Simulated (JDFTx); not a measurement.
# Geometry relaxation of Ti (part 2 of 2)

Ti (Im-3m, 1 atom in the cell); Kohn-Sham DFT of a periodic cell, r2SCAN, SG15-PBE-1.2, no spin polarisation (JDFTx 1.7.0 (patched build)); cutoff 1088.45 eV, 6×6×6 k-mesh, fermi-dirac of 0.05 eV. The structure derives from an entry of the Crystallography Open Database.

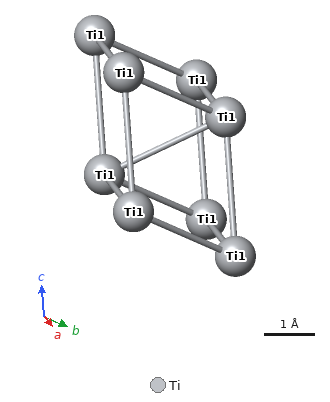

Fig. 1: The geometry at step 2 of the log (ball-and-stick view of the cell of the calculation, seen slightly off an axis; atoms are numbered from 1 in the order of the input).

What the program printed, continued
```
-------- Electronic minimization -----------
Will mix electronic and kinetic density at each iteration.
	FillingsUpdate:  mu: +0.481720707  nElectrons: 12.000000
	FillingsUpdate:  mu: +0.494425657  nElectrons: 12.000000
SCF: Cycle:  0   F: -57.693172191191145   dF: -4.818e-04   |Residual|: 1.786e-01   |deigs|: 1.762e-04
	FillingsUpdate:  mu: +0.490081896  nElectrons: 12.000000
SCF: Cycle:  1   F: -57.694184754267184   dF: -1.013e-03   |Residual|: 4.244e-02   |deigs|: 9.458e-03
	FillingsUpdate:  mu: +0.489616743  nElectrons: 12.000000
SCF: Cycle:  2   F: -57.694203438387810   dF: -1.868e-05   |Residual|: 8.305e-03   |deigs|: 1.330e-03
	FillingsUpdate:  mu: +0.489864521  nElectrons: 12.000000
SCF: Cycle:  3   F: -57.694206088853896   dF: -2.650e-06   |Residual|: 2.064e-03   |deigs|: 3.584e-04
	FillingsUpdate:  mu: +0.489892267  nElectrons: 12.000000
SCF: Cycle:  4   F: -57.694206329997158   dF: -2.411e-07   |Residual|: 1.548e-03   |deigs|: 3.313e-05
	FillingsUpdate:  mu: +0.489901801  nElectrons: 12.000000
SCF: Cycle:  5   F: -57.694206388112534   dF: -5.812e-08   |Residual|: 3.455e-04   |deigs|: 4.133e-05
	FillingsUpdate:  mu: +0.489905437  nElectrons: 12.000000
SCF: Cycle:  6   F: -57.694206401252877   dF: -1.314e-08   |Residual|: 2.177e-04   |deigs|: 9.108e-06
	FillingsUpdate:  mu: +0.489906023  nElectrons: 12.000000
SCF: Cycle:  7   F: -57.694206406482792   dF: -5.230e-09   |Residual|: 2.651e-04   |deigs|: 2.574e-06
	FillingsUpdate:  mu: +0.489914525  nElectrons: 12.000000
SCF: Cycle:  8   F: -57.694206408388240   dF: -1.905e-09   |Residual|: 9.388e-05   |deigs|: 1.710e-05
	FillingsUpdate:  mu: +0.489912588  nElectrons: 12.000000
SCF: Cycle:  9   F: -57.694206409275061   dF: -8.868e-10   |Residual|: 7.196e-05   |deigs|: 2.808e-06
	FillingsUpdate:  mu: +0.489911164  nElectrons: 12.000000
SCF: Cycle: 10   F: -57.694206409471057   dF: -1.960e-10   |Residual|: 2.149e-05   |deigs|: 2.702e-06
SCF: Converged (|Delta E|<1.000000e-09 for 2 iters).

Setting wave functions to eigenvectors of Hamiltonian
# Lattice vectors:
R =
[     -3.08378      3.08378      3.08378  ]
[      3.08378     -3.08378      3.08378  ]
[      3.08378      3.08378     -3.08378  ]
unit cell volume = 117.303

# Strain tensor in Cartesian coordinates:
[  -0.00556708            0            0  ]
[            0  -0.00556708            0  ]
[            0            0  -0.00556708  ]

# Stress tensor in Cartesian coordinates [Eh/a0^3]:
[  2.56983e-06            0            0  ]
[            0  2.56983e-06            0  ]
[            0            0  2.56983e-06  ]

# Ionic positions in lattice coordinates:
ion Ti   0.000000000000000   0.000000000000000   0.000000000000000 1

# Forces in Cartesian coordinates:
force Ti  -0.000000000000000  -0.000000000000000   0.000000000000000 1

# Energy components:
   Eewald =      -42.4843987359541302
       EH =       11.5209009615954123
     Eloc =      -35.8813648049506853
      Enl =       -5.4683580887735230
      Exc =       -7.1454556734061772
       KE =       21.7653526034975684
-------------------------------------
     Etot =      -57.6933237379915411
       TS =        0.0008826714795174
-------------------------------------
        F =      -57.6942064094710574

LatticeMinimize: Iter:   2  F: -57.694206409471057  |grad|_K:  1.061e-04  alpha:  1.000e+00  linmin: -1.000e+00

-------- Electronic minimization -----------
Will mix electronic and kinetic density at each iteration.
	FillingsUpdate:  mu: +0.489911164  nElectrons: 12.000000
	FillingsUpdate:  mu: +0.490494407  nElectrons: 12.000000
SCF: Cycle:  0   F: -57.694204106904806   dF: -7.162e-07   |Residual|: 7.865e-03   |deigs|: 8.800e-07
	FillingsUpdate:  mu: +0.490290661  nElectrons: 12.000000
SCF: Cycle:  1   F: -57.694206375172385   dF: -2.268e-06   |Residual|: 2.279e-03   |deigs|: 4.381e-04
	FillingsUpdate:  mu: +0.490260820  nElectrons: 12.000000
SCF: Cycle:  2   F: -57.694206482536714   dF: -1.074e-07   |Residual|: 3.986e-04   |deigs|: 7.969e-05
	FillingsUpdate:  mu: +0.490278158  nElectrons: 12.000000
SCF: Cycle:  3   F: -57.694206506864525   dF: -2.433e-08   |Residual|: 6.391e-05   |deigs|: 3.016e-05
	FillingsUpdate:  mu: +0.490283421  nElectrons: 12.000000
SCF: Cycle:  4   F: -57.694206512249849   dF: -5.385e-09   |Residual|: 5.113e-05   |deigs|: 9.117e-06
	FillingsUpdate:  mu: +0.490286296  nElectrons: 12.000000
SCF: Cycle:  5   F: -57.694206513687490   dF: -1.438e-09   |Residual|: 8.031e-06   |deigs|: 5.654e-06
	FillingsUpdate:  mu: +0.490285916  nElectrons: 12.000000
SCF: Cycle:  6   F: -57.694206514129540   dF: -4.420e-10   |Residual|: 2.107e-05   |deigs|: 1.004e-06
	FillingsUpdate:  mu: +0.490285959  nElectrons: 12.000000
SCF: Cycle:  7   F: -57.694206514289078   dF: -1.595e-10   |Residual|: 2.848e-05   |deigs|: 2.805e-07
SCF: Converged (|Delta E|<1.000000e-09 for 2 iters).

Setting wave functions to eigenvectors of Hamiltonian
# Lattice vectors:
R =
[     -3.08313      3.08313      3.08313  ]
[      3.08313     -3.08313      3.08313  ]
[      3.08313      3.08313     -3.08313  ]
unit cell volume = 117.229

# Strain tensor in Cartesian coordinates:
[  -0.00577694            0            0  ]
[            0  -0.00577694            0  ]
[            0            0  -0.00577694  ]

# Stress tensor in Cartesian coordinates [Eh/a0^3]:
[  4.84453e-07            0            0  ]
[            0  4.84453e-07            0  ]
[            0            0  4.84453e-07  ]

# Ionic positions in lattice coordinates:
ion Ti   0.000000000000000   0.000000000000000   0.000000000000000 1

# Forces in Cartesian coordinates:
force Ti   0.000000000000000   0.000000000000000   0.000000000000000 1

# Energy components:
   Eewald =      -42.4933662571276045
       EH =       11.5169570273362751
     Eloc =      -35.8689488599712973
      Enl =       -5.4684730325768651
      Exc =       -7.1457316796278905
       KE =       21.7662389066487272
-------------------------------------
     Etot =      -57.6933238953186560
       TS =        0.0008826189704200
-------------------------------------
        F =      -57.6942065142890783

LatticeMinimize: Iter:   3  F: -57.694206514289078  |grad|_K:  1.998e-05  alpha:  1.000e+00  linmin: -1.000e+00

-------- Electronic minimization -----------
Will mix electronic and kinetic density at each iteration.
	FillingsUpdate:  mu: +0.490285959  nElectrons: 12.000000
	FillingsUpdate:  mu: +0.490407217  nElectrons: 12.000000
SCF: Cycle:  0   F: -57.694206410086608   dF: -2.878e-08   |Residual|: 1.624e-03   |deigs|: 8.006e-07
	FillingsUpdate:  mu: +0.490364841  nElectrons: 12.000000
SCF: Cycle:  1   F: -57.694206508704475   dF: -9.862e-08   |Residual|: 4.611e-04   |deigs|: 9.120e-05
	FillingsUpdate:  mu: +0.490359024  nElectrons: 12.000000
SCF: Cycle:  2   F: -57.694206512842534   dF: -4.138e-09   |Residual|: 8.514e-05   |deigs|: 1.593e-05
	FillingsUpdate:  mu: +0.490362408  nElectrons: 12.000000
SCF: Cycle:  3   F: -57.694206513741058   dF: -8.985e-10   |Residual|: 1.219e-05   |deigs|: 5.722e-06
	FillingsUpdate:  mu: +0.490363212  nElectrons: 12.000000
SCF: Cycle:  4   F: -57.694206513966876   dF: -2.258e-10   |Residual|: 1.374e-05   |deigs|: 1.357e-06
SCF: Converged (|Delta E|<1.000000e-09 for 2 iters).

Setting wave functions to eigenvectors of Hamiltonian
LatticeMinimize: 	Wolfe criterion not satisfied: alpha: 1  (E-E0)/|gdotd0|: 0.0437915  gdotd/gdotd0: -0.181537 (taking cubic step)

-------- Electronic minimization -----------
Will mix electronic and kinetic density at each iteration.
	FillingsUpdate:  mu: +0.490363212  nElectrons: 12.000000
	FillingsUpdate:  mu: +0.490284514  nElectrons: 12.000000
SCF: Cycle:  0   F: -57.694206470914843   dF: -1.393e-08   |Residual|: 1.069e-03   |deigs|: 7.873e-07
	FillingsUpdate:  mu: +0.490312137  nElectrons: 12.000000
SCF: Cycle:  1   F: -57.694206512489259   dF: -4.157e-08   |Residual|: 3.171e-04   |deigs|: 5.930e-05
	FillingsUpdate:  mu: +0.490316562  nElectrons: 12.000000
SCF: Cycle:  2   F: -57.694206514501765   dF: -2.013e-09   |Residual|: 5.413e-05   |deigs|: 1.156e-05
	FillingsUpdate:  mu: +0.490313668  nElectrons: 12.000000
SCF: Cycle:  3   F: -57.694206514965835   dF: -4.641e-10   |Residual|: 1.307e-05   |deigs|: 5.222e-06
	FillingsUpdate:  mu: +0.490313443  nElectrons: 12.000000
SCF: Cycle:  4   F: -57.694206515045416   dF: -7.958e-11   |Residual|: 1.159e-05   |deigs|: 1.028e-06
SCF: Converged (|Delta E|<1.000000e-09 for 2 iters).

Setting wave functions to eigenvectors of Hamiltonian
# Lattice vectors:
R =
[     -3.08308      3.08308      3.08308  ]
[      3.08308     -3.08308      3.08308  ]
[      3.08308      3.08308     -3.08308  ]
unit cell volume = 117.224

# Strain tensor in Cartesian coordinates:
[   -0.0057913            0            0  ]
[            0   -0.0057913            0  ]
[            0            0   -0.0057913  ]

# Stress tensor in Cartesian coordinates [Eh/a0^3]:
[ -6.78451e-08            0            0  ]
[            0 -6.78451e-08            0  ]
[            0            0 -6.78451e-08  ]

# Ionic positions in lattice coordinates:
ion Ti   0.000000000000000   0.000000000000000   0.000000000000000 1

# Forces in Cartesian coordinates:
force Ti  -0.000000000000000   0.000000000000000   0.000000000000000 1

# Energy components:
   Eewald =      -42.4939798787611025
       EH =       11.5166650596082256
     Eloc =      -35.8680630567871006
      Enl =       -5.4684775356155901
      Exc =       -7.1457470171732398
       KE =       21.7662785142617068
-------------------------------------
     Etot =      -57.6933239144670935
       TS =        0.0008826005783200
-------------------------------------
        F =      -57.6942065150454155

LatticeMinimize: Iter:   4  F: -57.694206515045416  |grad|_K:  2.798e-06  alpha:  3.344e-01  linmin:  1.000e+00
LatticeMinimize: Converged (|Delta F|<1.000000e-06 for 2 iters).

Dumping 'run.eigStats' ...
	eMin: -1.694665 at state 0 ( [ +0.000000 +0.000000 +0.000000 ] spin 0 )
	HOMO: +0.483399 at state 10 ( [ +0.166667 +0.333333 -0.333333 ] spin 0 )
	mu  : +0.490313
	LUMO: +0.490724 at state 2 ( [ +0.000000 +0.000000 +0.333333 ] spin 0 )
	eMax: +1.157530 at state 0 ( [ +0.000000 +0.000000 +0.000000 ] spin 0 )
	HOMO-LUMO gap: +0.007325
	Optical gap  : +0.014054 at state 5 ( [ +0.000000 +0.166667 +0.333333 ] spin 0 )
Done!
```

Trajectory as extended XYZ (Å, eV, eV/Å), 5 frames, from step=0 to step=4
```
1
Lattice="-1.6410 1.6410 1.6410 1.6410 -1.6410 1.6410 1.6410 1.6410 -1.6410" Properties=species:S:1:pos:R:3:forces:R:3 step=0 energy=-1569.93752
Ti    0.0000    0.0000    0.0000    0.0000   0.0000   0.0000
1
Lattice="-1.6394 1.6394 1.6394 1.6394 -1.6394 1.6394 1.6394 1.6394 -1.6394" Properties=species:S:1:pos:R:3:forces:R:3 step=1 energy=-1569.93807
Ti    0.0000    0.0000    0.0000    0.0000   0.0000   0.0000
1
Lattice="-1.6319 1.6319 1.6319 1.6319 -1.6319 1.6319 1.6319 1.6319 -1.6319" Properties=species:S:1:pos:R:3:forces:R:3 step=2 energy=-1569.93933
Ti    0.0000    0.0000    0.0000    0.0000   0.0000   0.0000
1
Lattice="-1.6315 1.6315 1.6315 1.6315 -1.6315 1.6315 1.6315 1.6315 -1.6315" Properties=species:S:1:pos:R:3:forces:R:3 step=3 energy=-1569.93934
Ti    0.0000    0.0000    0.0000    0.0000   0.0000   0.0000
1
Lattice="-1.6315 1.6315 1.6315 1.6315 -1.6315 1.6315 1.6315 1.6315 -1.6315" Properties=species:S:1:pos:R:3:forces:R:3 step=4 energy=-1569.93934
Ti    0.0000    0.0000    0.0000    0.0000   0.0000   0.0000
```

The run was set up as follows.

Input file
```
lattice \
   -3.1010405705     3.1010405705     3.1010405705 \
    3.1010405705    -3.1010405705     3.1010405705 \
    3.1010405705     3.1010405705    -3.1010405705
coords-type Lattice
ion Ti     0.0000000000     0.0000000000     0.0000000000 1

ion-species pseudo/Ti.upf
elec-cutoff 40
elec-ex-corr mgga-x-r2scan mgga-c-r2scan
kpoint-folding 6 6 6
elec-smearing Fermi 0.0018374661
elec-n-bands 11
electronic-SCF nIterations 100 energyDiffThreshold 1e-09
electronic-minimize nIterations 30 energyDiffThreshold 1e-7
forces-output-coords Cartesian
lattice-minimize nIterations 40 energyDiffThreshold 1e-6

dump-name run.$VAR
dump End Ecomponents EigStats BandEigs Kpoints Forces Stress
```

Run as:
```bash
jdftx -c 1 -i Ti.in -o Ti.out
```

Key numbers

| quantity | value |
| --- | --- |
| outcome | converged |
| space group (tolerance 0.01 Å) | Im-3m (229) |
| electrons treated | 12 |
| free energy | −1569.9393 eV |
| Fermi energy | 13.342 eV |
| gap on the k-point mesh | none (metallic) |
| pressure | 0.00 GPa |
| final volume | 17.37 Å³ |
| largest force (length of the vector) at the end | under 0.001 eV/Å |
| final cell | a = 2.826 Å, b = 2.826 Å, c = 2.826 Å, α = 109.47°, β = 109.47°, γ = 109.47° |
| hardware | 1 thread of Arm Neoverse V2, 24 GiB of memory available, shared host |

Notes

Points of doubt noted for this run: coarse mesh; metagga forces on grid.
